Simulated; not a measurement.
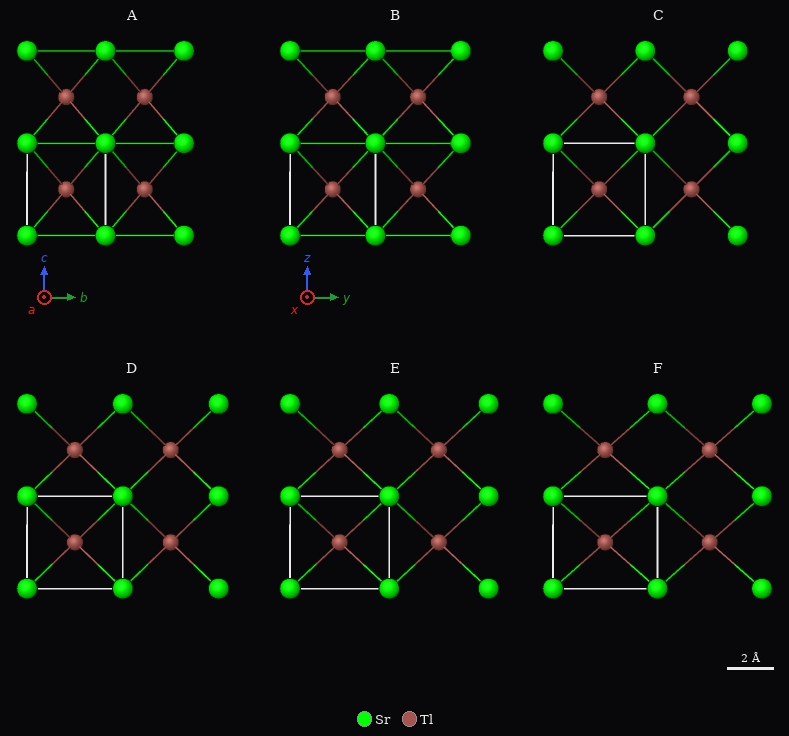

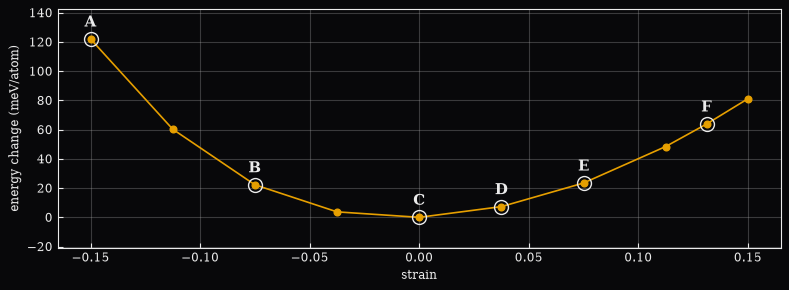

A scan of a crystal of SrTl (Pm-3m): the cell is strained along y alone, with the atoms kept at their fractional coordinates. x, y and z are the Cartesian axes of the input. The lettered frames are marked on the plot. Style: ball-and-stick. Shown: the cell of the calculation, repeated 2 × 2 × 2 with one cell outlined, along the a axis.

The calculation used DFT PBEsol, scalar-relativistic, plane waves, PAW. Settings: plane-wave cutoff 420 eV; k-point mesh 12 × 12 × 12; occupations gaussian; smearing width 0.15 eV; no spin polarisation. Energies (free energies at the smearing named) are counted from the cell as listed in its source, which wasn't relaxed.

Q: What does the scan show?

A: The lowest computed point lies at the strain 0.00 (0.0 meV/atom). The end points stand at 122.0 meV/atom (−0.15) and 81.1 meV/atom (0.15). The distortion takes the space group from Pm-3m to P4/mmm. At the strain −0.15 the cell of the drawing goes b 4.032 → 3.427 Å.

Time and hardware: 10 of the runs behind this (PBEsol single point; inputs of 2 atoms) took 7.2 to 15 s of wall time each (median 12 s), on one thread of Arm Neoverse V1. The hosts were shared with other jobs. The program was a development build.
